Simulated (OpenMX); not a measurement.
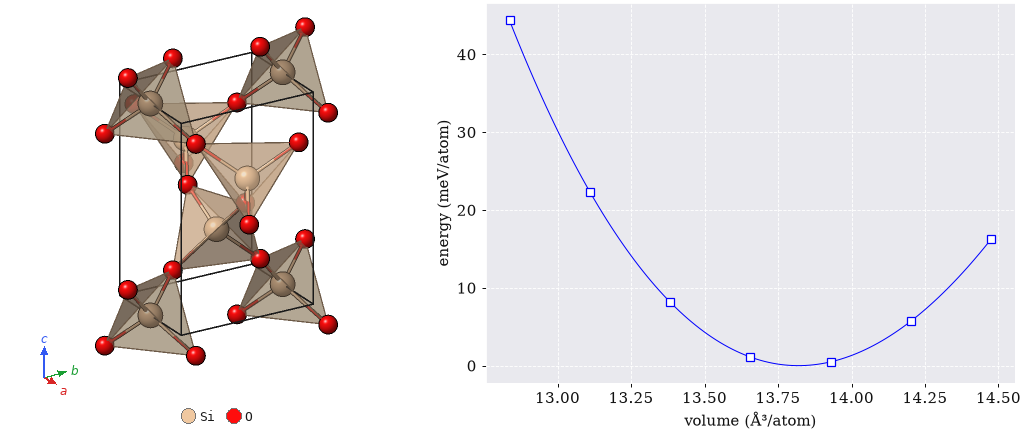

The picture above shows the energy against volume for SiO₂, space group P6_222 (No. 180). The conventional cell is drawn beside the plot.

Structure:
```xyz
9
Lattice="5.0611 0.0000 0.0000 -2.5305 4.3830 0.0000 0.0000 0.0000 5.5405" Properties=species:S:1:pos:R:3 pbc="T T T"
Si    2.5305    0.0000    0.0000
Si    1.2653    2.1915    1.8468
Si   -1.2653    2.1915    3.6937
O     1.5838    0.9144    0.9234
O     3.4773    0.9144    4.6171
O     0.0000    1.8288    2.7703
O     0.9467    3.4686    0.9234
O    -0.9467    3.4686    4.6171
O     2.5305    2.5542    2.7703
```

Calculation (OpenMX 3.8.5): DFT in numerical atomic orbitals with pseudopotentials, no spin polarisation; energies at scaled volumes of the given cell, shape and fractions fixed, counted from the fit's minimum, third-order Birch-Murnaghan fit. Level: LDA.

```csv
setting,value
k mesh,7×7×5
occupations,Fermi–Dirac
smearing width,0.05 eV
potentials,OpenMX 2013 LDA set
program settings,"basis standard, basis files Si Si7.0-s2p2d1, basis files O O6.0-s2p2d1, grid cutoff 5442.28 eV, grid points 54-54-64"
```

> What equilibrium volume and bulk modulus follow from the curve?

A third-order Birch–Murnaghan fit gives V0 = 13.82 Å³/atom, B0 = 180 GPa and B′ = 3.9.

Keep in mind: the atomic fractions, and in a volume scan the shape, are frozen while scaling, which makes layered, chain and framework solids too stiff.

The computed values:

```csv
volume (Å³/atom),energy (meV/atom)
12.84,44.37
13.11,22.36
13.38,8.18
13.66,1.11
13.93,0.49
14.20,5.72
14.48,16.26
```

Timing: 7 of the runs behind this (LDA single point; inputs of 9 atoms) took 4.7 to 5.6 min of wall time each (median 5.5 min), on one thread of Arm Neoverse N1. Launch command: `openmx SiO2.dat -nt 1 > SiO2.std`. The hosts were shared with other jobs, which can slow a run.
